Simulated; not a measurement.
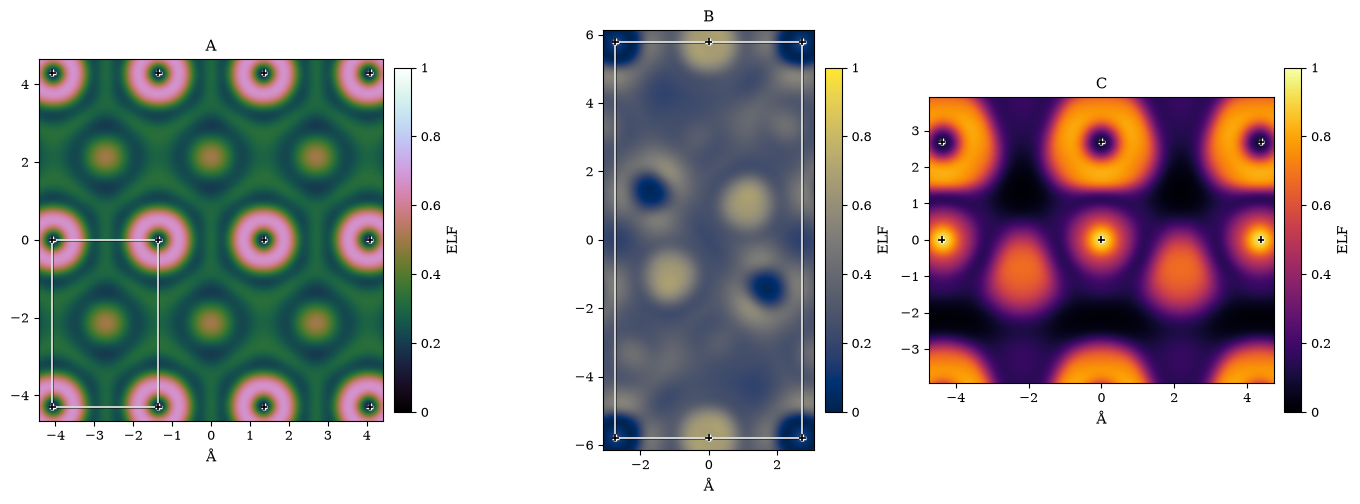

The electron localisation function of 3 systems, each on a plane through atoms (crosses mark nuclei in the plane).

Method: DFT PBE, scalar-relativistic, plane waves, PAW.

System 1: CdSe, the (100) plane of the conventional cell. Space group P6₃mc.

```cif
data_structure
_symmetry_space_group_name_H-M 'P 1'
_symmetry_Int_Tables_number 1
_cell_length_a 4.3826
_cell_length_b 4.3826
_cell_length_c 7.1556
_cell_angle_alpha 90.000
_cell_angle_beta 90.000
_cell_angle_gamma 120.000
_cell_volume 119.02
loop_
_atom_site_label
_atom_site_type_symbol
_atom_site_fract_x
_atom_site_fract_y
_atom_site_fract_z
_atom_site_occupancy
Cd1 Cd 0.33333 0.66667 0.00461 1
Cd2 Cd 0.66667 0.33333 0.50461 1
Se1 Se 0.33333 0.66667 0.38039 1
Se2 Se 0.66667 0.33333 0.88039 1
```

System 2: Ru, the (100) plane of the conventional cell. Space group P6₃/mmc; computed without spin polarisation.

```
CELL_PARAMETERS angstrom
2.72003 0.00000 0.00000
-1.36001 2.35561 0.00000
0.00000 0.00000 4.29677
ATOMIC_POSITIONS crystal
Ru 0.33333 0.66667 0.25000
Ru 0.66667 0.33333 0.75000
```

System 3: Al3Pt5, the (011) plane of the conventional cell. Space group Pbam; a cell that goes back to a database of computed crystals (as listed there, or changed since), not necessarily the ambient phase.

```cif
data_structure
_symmetry_space_group_name_H-M 'P 1'
_symmetry_Int_Tables_number 1
_cell_length_a 5.4687
_cell_length_b 10.8756
_cell_length_c 4.0009
_cell_angle_alpha 90.000
_cell_angle_beta 90.000
_cell_angle_gamma 90.000
_cell_volume 237.95
loop_
_atom_site_label
_atom_site_type_symbol
_atom_site_fract_x
_atom_site_fract_y
_atom_site_fract_z
_atom_site_occupancy
Al1 Al 0.18218 0.63990 0.50000 1
Al2 Al 0.81782 0.36010 0.50000 1
Al3 Al 0.68218 0.86010 0.50000 1
Al4 Al 0.31782 0.13990 0.50000 1
Al5 Al 0.50000 0.50000 0.00000 1
Al6 Al 0.00000 0.00000 0.00000 1
Pt1 Pt 0.29270 0.39274 0.50000 1
Pt2 Pt 0.70730 0.60726 0.50000 1
Pt3 Pt 0.79270 0.10726 0.50000 1
Pt4 Pt 0.20730 0.89274 0.50000 1
Pt5 Pt 0.43043 0.73156 0.00000 1
Pt6 Pt 0.56957 0.26844 0.00000 1
Pt7 Pt 0.93043 0.76844 0.00000 1
Pt8 Pt 0.06957 0.23156 0.00000 1
Pt9 Pt 0.50000 0.00000 0.00000 1
Pt10 Pt 0.00000 0.50000 0.00000 1
```

Q: Which map belongs to which system?

A: Panel A is system 2, Ru: the plane holds Ru. Ru–Ru (2.72 Å): the ELF is about 0.30 at the midpoint. Panel B is system 3, Al3Pt5: the plane holds Al and Pt. Panel C is system 1, CdSe: the plane holds Cd and Se. Cd–Se (2.69 Å): the ELF is about 0.40 at the midpoint and 0.15 at its lowest between the atoms.

Cost: 3 timed runs behind this (PBE cell relaxation; inputs of 2 to 16 atoms) took 32 s to 2.9 min of wall time each, on 1 to 8 threads of various Arm Neoverse and Intel Xeon processors. Launch command of the longest: `dft run input.yaml --threads 8 --pin off --max-ram 22528MiB --backend cpu --events-out ev --progress --plain --runs-dir out`. The hosts were shared with other jobs. The program was a development build.
